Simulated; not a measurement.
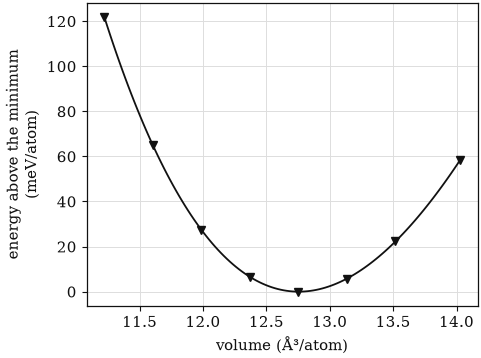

The picture above shows the energy above the minimum against volume.

Calculation: third-order Birch-Murnaghan fit to density functional energies at scaled volumes of the given relaxed cell, shape and atoms relaxed at each volume (as far as symmetry leaves them free); energies count from the fitted minimum; plane waves with PAW datasets, Γ-centred k mesh. Level: r2SCAN, no spin polarisation.

> For which of these solids was it computed?
A. In₂O₃, R-3c (No. 167)
B. SiO₂, Ia-3 (No. 206)
C. TaSi₂, P6_422 (No. 181)

A, In₂O₃: energy above the minimum from −0.1 meV/atom to 121.8 meV/atom, V0 12.75 Å³/atom, B0 172 GPa. The others give: SiO₂, energy above the minimum from 0.1 meV/atom to 33.6 meV/atom, V0 12.56 Å³/atom, B0 53.5 GPa; TaSi₂, energy above the minimum from 0.0 meV/atom to 157.1 meV/atom, V0 14.41 Å³/atom, B0 194 GPa.

For SiO₂, limits of the calculation: pressure derivative unusual.

Run times: 24 of the runs behind this (inputs of 9 to 24 atoms) needed 19 s to 9.1 min of wall time each (median 42 s), on 2 to 4 threads of various AMD EPYC, Arm Neoverse and Intel Xeon processors. The hosts were shared, and the program was a development build.
